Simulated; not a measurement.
**SiO₂: one change and its effect**

System: SiO₂ (I2₁2₁2₁, 6 atoms in the cell).
Method of run 1: DFT PBE, scalar-relativistic, plane waves, PAW, no spin polarisation.

The structure derives from an entry of the Crystallography Open Database. Text and figures count atoms from 1; the logs count them from 0 in places.

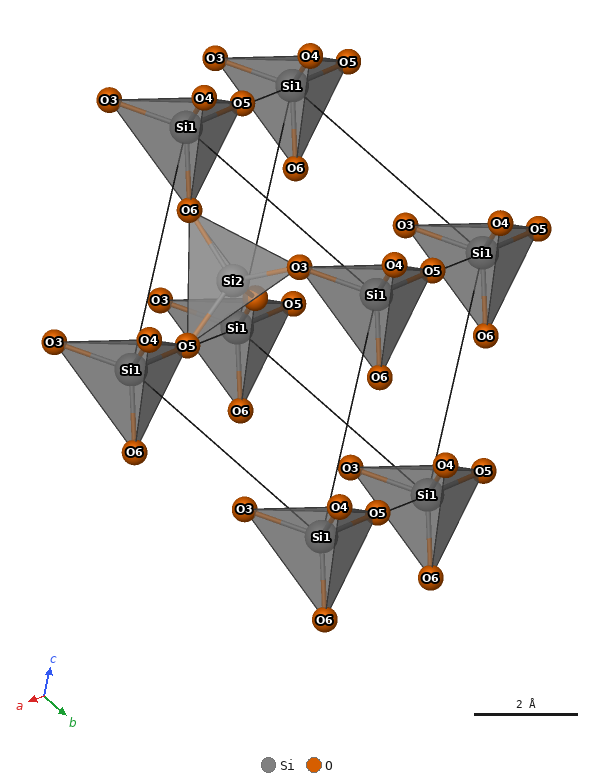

**Figure 1.** The structure (polyhedral view of the cell of the calculation, seen slightly off an axis; polyhedra are completed across the faces of the cell; atoms are numbered from 1 in the order of the input). An atom can appear more than once, as a periodic image.

### The input, run 1
```yaml
crystal:
  lattice:
    - [-2.5133692696, 2.5133692696, 3.6893906705]
    - [2.5133692696, -2.5133692696, 3.6893906705]
    - [2.5133692696, 2.5133692696, -3.6893906705]
  atoms:
    - { symbol: Si, position: [-0.0022244044, -0.0022244044, 0.0] }
    - { symbol: Si, position: [0.7522244044, 0.2522244044, 0.5] }
    - { symbol: O, position: [0.9769580676, 0.625, 0.8519580676] }
    - { symbol: O, position: [0.375, 0.2070644528, 0.3320644528] }
    - { symbol: O, position: [0.7730419324, 0.125, 0.1480419324] }
    - { symbol: O, position: [0.875, 0.0429355472, 0.6679355472] }
basis:
  ecutwfc: 420
kpoints:
  mp_grid: { grid: [6, 6, 6] }
hamiltonian:
  xc: pbe
scf:
  occupations: { method: gaussian, width: 0.05 }
output:
  forces: true
  stress: true
  eigenvalues: true
```

Command:
```bash
dft run input.yaml --threads 2 --pin off --max-ram 5120MiB --backend cpu --events-out ev --progress --plain --runs-dir out
```

Hardware: 2 threads of Arm Neoverse V2, 24 GiB of memory available, shared host.

### Output, shortened to warnings, some set-up lines, iterations and results (run 1)
```
Basis set: ecut = 420 eV, 1849 PW (Γ), exchange–correlation on 72×72×72 points (8 copies of the dense FFT grid, shifted against one another)
Symmetry: 4 space group operations
k-points: 46 of 216 (time reversal used)
Initial density: superposition of atomic densities (neutral atoms: chi_scale 0, normalization atom), corrected by the library's trained network
[...]
SCF iter   1: F=—  HF=-3548.153640 eV  |F-HF|=—  |Δ(HF+E_count)|=         —  Δρ=9.83e-4  dr2=2.68e-4  ethr=1.77e-3  ⟨swp⟩=6.9  Hψ=6051  notcnv=0  defer=4
SCF iter   2: F=—  HF=-3548.156093 eV  |F-HF|=—  |Δ(HF+E_count)|=   2.45e-3  Δρ=5.23e-4  dr2=8.78e-5  ethr=8.37e-7  ⟨swp⟩=2.9  Hψ=2411  notcnv=0  defer=16
SCF iter   3: F=—  HF=-3548.156544 eV  |F-HF|=—  |Δ(HF+E_count)|=   4.50e-4  Δρ=2.30e-4  dr2=2.50e-5  ethr=2.74e-7  ⟨swp⟩=2.0  Hψ=1500  notcnv=0  defer=1
SCF iter   4: F=—  HF=-3548.156618 eV  |F-HF|=—  |Δ(HF+E_count)|=   7.40e-5  Δρ=8.84e-5  dr2=5.31e-6  ethr=7.82e-8  ⟨swp⟩=2.0  Hψ=1681  notcnv=0  defer=1
SCF iter   5: F=—  HF=-3548.156617 eV  |F-HF|=—  |Δ(HF+E_count)|=   9.25e-7  Δρ=2.34e-5  dr2=2.37e-7  ethr=1.66e-8  ⟨swp⟩=2.0  Hψ=1423  notcnv=0  defer=1
SCF iter   6: F=-3548.156617 eV  HF=-3548.156617 eV  |F-HF|=2.12e-9  |Δ(HF+E_count)|=   1.28e-7  Δρ=4.09e-6  dr2=8.30e-9  ethr=3.13e-10  ⟨swp⟩=8.1  Hψ=4815  notcnv=0
SCF 1 converged in 6 iterations: F = -3548.156617 eV  dr2 = 8.30e-9
SCF converged after 6 iterations
Free energy (F): -3548.156617 eV
Harris-Foulkes:  -3548.156617 eV  (|F-HF|=2.12e-9)
Internal energy: -3548.156617 eV  (E = F + TS)
E sigma→0 (E₀):  -3548.156617 eV
Fermi energy:    3.398878 eV
--- Per-component energies (eV) ---
  E_band       = -195.887679
  E_kinetic    = 802.505819
  E_local      = -2381.932090  (includes V_loc(G=0)·N_el)
  E_nonlocal   = 239.634334
  E_hartree    = 884.920772
  E_xc         = -407.717888
  E_vxc        = -473.117569  (∫ρ·V_xc dr)
  E_paw        = -1662.161629  (= ΣΔE_a)
  E_vpaw       = -152.833385  (= ΣTr[D̂ρ^β])
  E_aug_tail   = 0.010335  (compensation charges beyond the density's cutoff)
  E_ewald      = -1023.416272
  E_smearing   = -0.000000  (= −TS)
  E_closure    = 0.000000  (closes the sum)
  Σ components = -3548.156617   (vs F -3548.156617, Δ=0.00e0)
--- Forces (eV/Å), atoms counted from 1 ---
  atom   1  Si     0.00000000     0.00000000     0.27946170
  atom   2  Si     0.00000000     0.00000000    -0.27946170
  atom   3  O     -0.00000000    -0.49916882    -0.00000000
  atom   4  O      0.46647422    -0.00000000     0.00000000
  atom   5  O      0.00000000     0.49916882     0.00000000
  atom   6  O     -0.46647422     0.00000000    -0.00000000
  max |Σ_I F_I| component: 5.55e-17 eV/Å
--- Stress (GPa, compression-positive) ---
        0.104354       0.000000       0.000000
        0.000000      -0.332757       0.000000
        0.000000       0.000000       0.058574
  P = ⅓ Tr σ = -0.0566 GPa (-0.566 kbar)
```

The input of run 2 differs as follows (lines with − go, lines with + come):
```diff
+  mixing: { algorithm: broyden, beta: 1.0, ndim: 1, preconditioner: none }
+  max_iter: 100
```

Predict how the results change.

Both reach the same energy, so the change doesn't alter the result. The SCF takes 13 iterations against 6. On the same kind of shared host run 2 took about 1.8 times as long.

### Output, shortened to warnings, some set-up lines, iterations and results (run 2)
```
Basis set: ecut = 420 eV, 1849 PW (Γ), exchange–correlation on 72×72×72 points (8 copies of the dense FFT grid, shifted against one another)
Symmetry: 4 space group operations
k-points: 46 of 216 (time reversal used)
Initial density: superposition of atomic densities (neutral atoms: chi_scale 0, normalization atom), corrected by the library's trained network
[...]
SCF iter   1: F=—  HF=-3548.153708 eV  |F-HF|=—  |Δ(HF+E_count)|=         —  Δρ=9.83e-4  dr2=2.68e-4  ethr=1.77e-3  ⟨swp⟩=6.9  Hψ=6051  notcnv=0  defer=4
SCF iter   2: F=—  HF=-3548.156704 eV  |F-HF|=—  |Δ(HF+E_count)|=   3.00e-3  Δρ=6.52e-4  dr2=2.91e-4  ethr=8.37e-7  ⟨swp⟩=2.9  Hψ=2552  notcnv=0  defer=41  κ⁻¹=1.0e0(r=1)
SCF iter   3: F=—  HF=-3548.156642 eV  |F-HF|=—  |Δ(HF+E_count)|=   6.19e-5  Δρ=3.65e-4  dr2=8.80e-5  ethr=8.37e-7  ⟨swp⟩=2.0  Hψ=1638  notcnv=0  defer=41  κ⁻¹=1.0e0(r=1)
SCF iter   4: F=—  HF=-3548.156618 eV  |F-HF|=—  |Δ(HF+E_count)|=   2.38e-5  Δρ=7.32e-5  dr2=3.74e-6  ethr=2.75e-7  ⟨swp⟩=2.0  Hψ=1479  notcnv=0  defer=10  κ⁻¹=1.0e0(r=1)
SCF iter   5: F=—  HF=-3548.156617 eV  |F-HF|=—  |Δ(HF+E_count)|=   9.84e-7  Δρ=3.57e-5  dr2=8.54e-7  ethr=1.17e-8  ⟨swp⟩=2.0  Hψ=1563  notcnv=0  defer=10  κ⁻¹=1.0e0(r=1)
SCF iter   6: F=—  HF=-3548.156618 eV  |F-HF|=—  |Δ(HF+E_count)|=   4.52e-7  Δρ=5.97e-5  dr2=2.54e-6  ethr=2.67e-9  ⟨swp⟩=2.3  Hψ=1789  notcnv=0  defer=10  κ⁻¹=1.0e0(r=1)
SCF iter   7: F=—  HF=-3548.156617 eV  |F-HF|=—  |Δ(HF+E_count)|=   6.36e-7  Δρ=2.29e-5  dr2=3.69e-7  ethr=2.67e-9  ⟨swp⟩=2.0  Hψ=1679  notcnv=0  defer=10  κ⁻¹=1.0e0(r=1)
SCF iter   8: F=—  HF=-3548.156617 eV  |F-HF|=—  |Δ(HF+E_count)|=   8.34e-8  Δρ=3.07e-5  dr2=6.20e-7  ethr=1.15e-9  ⟨swp⟩=2.0  Hψ=1681  notcnv=0  defer=10  κ⁻¹=1.0e0(r=1)
SCF iter   9: F=—  HF=-3548.156617 eV  |F-HF|=—  |Δ(HF+E_count)|=   1.32e-7  Δρ=1.71e-5  dr2=2.09e-7  ethr=1.15e-9  ⟨swp⟩=2.0  Hψ=1674  notcnv=0  defer=10  κ⁻¹=1.0e0(r=1)
SCF iter  10: F=—  HF=-3548.156617 eV  |F-HF|=—  |Δ(HF+E_count)|=   1.19e-7  Δρ=2.93e-5  dr2=6.43e-7  ethr=3.13e-10  ⟨swp⟩=7.6  Hψ=4817  notcnv=0  κ⁻¹=1.0e0(r=1)
SCF iter  11: F=—  HF=-3548.156617 eV  |F-HF|=—  |Δ(HF+E_count)|=   1.48e-7  Δρ=1.27e-5  dr2=1.05e-7  ethr=6.54e-10  ⟨swp⟩=2.0  Hψ=1681  notcnv=0  κ⁻¹=1.0e0(r=1)
SCF iter  12: F=—  HF=-3548.156617 eV  |F-HF|=—  |Δ(HF+E_count)|=   4.02e-8  Δρ=1.87e-5  dr2=2.36e-7  ethr=3.13e-10  ⟨swp⟩=5.5  Hψ=4075  notcnv=0  κ⁻¹=1.0e0(r=1)
SCF iter  13: F=-3548.156617 eV  HF=-3548.156617 eV  |F-HF|=8.38e-8  |Δ(HF+E_count)|=   4.70e-8  Δρ=1.11e-5  dr2=9.20e-8  ethr=3.13e-10  ⟨swp⟩=3.1  Hψ=4157  notcnv=0
SCF 1 converged in 13 iterations: F = -3548.156617 eV  dr2 = 9.20e-8
SCF converged after 13 iterations
Stability not checked: this state was not tested for a lower state beside it, because the mixer in use, unlike msr1, does not test its closes by its own steps (another_mixer; see scf.mixing.algorithm and scf.lower_state_search)
Free energy (F): -3548.156617 eV
Harris-Foulkes:  -3548.156617 eV  (|F-HF|=8.38e-8)
Internal energy: -3548.156617 eV  (E = F + TS)
E sigma→0 (E₀):  -3548.156617 eV
Fermi energy:    3.398824 eV
--- Per-component energies (eV) ---
  E_band       = -195.887990
  E_kinetic    = 802.505894
  E_local      = -2381.932364  (includes V_loc(G=0)·N_el)
  E_nonlocal   = 239.634354
  E_hartree    = 884.920970
  E_xc         = -407.717909
  E_vxc        = -473.117594  (∫ρ·V_xc dr)
  E_paw        = -1662.161625  (= ΣΔE_a)
  E_vpaw       = -152.833381  (= ΣTr[D̂ρ^β])
  E_aug_tail   = 0.010335  (compensation charges beyond the density's cutoff)
  E_ewald      = -1023.416272
  E_smearing   = -0.000000  (= −TS)
  E_closure    = -0.000000  (closes the sum)
  Σ components = -3548.156617   (vs F -3548.156617, Δ=0.00e0)
--- Forces (eV/Å), atoms counted from 1 ---
  atom   1  Si     0.00000000     0.00000000     0.27957006
  atom   2  Si     0.00000000     0.00000000    -0.27957006
  atom   3  O     -0.00000000    -0.49909424    -0.00000000
  atom   4  O      0.46638425     0.00000000     0.00000000
  atom   5  O      0.00000000     0.49909424     0.00000000
  atom   6  O     -0.46638425     0.00000000     0.00000000
  max |Σ_I F_I| component: 5.55e-17 eV/Å
--- Stress (GPa, compression-positive) ---
        0.104911       0.000000       0.000000
        0.000000      -0.333686       0.000000
        0.000000       0.000000       0.058382
  P = ⅓ Tr σ = -0.0568 GPa (-0.568 kbar)
```

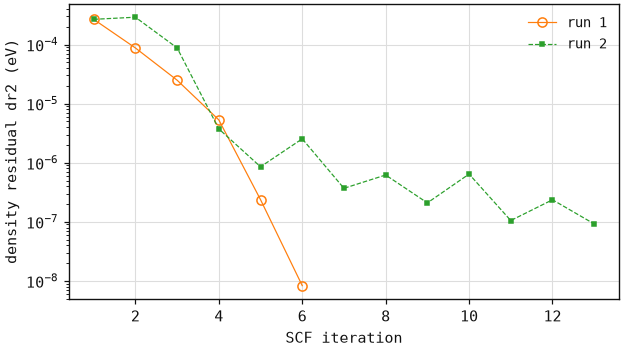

**Figure 2.** Convergence of the two runs: density residual dr2 against the SCF iteration. Run 1 takes 6 iterations in all, and run 2 takes 13.

### The two runs side by side

| quantity | run 1 | run 2 |
| --- | --- | --- |
| outcome | converged | converged |
| free energy per atom (eV) | −591.3594 | −591.3594 |
| gap on the mesh (eV) | 5.65 | 5.65 |
| pressure (GPa) | −0.06 | −0.06 |
| largest force (eV/Å) | 0.499 | 0.499 |
| SCF iterations | 6 | 13 |
| irreducible k-points | 46 | 46 |
| plane waves at Γ | 1849 | 1849 |
| wall time (shared host) | 3.8 s | 6.7 s |

For run 2: The input was spoiled on purpose: mixing far too strong (`scf.mixing`). It hardly changed the energy here: the run converged to that of the sound run within 1 meV per atom.
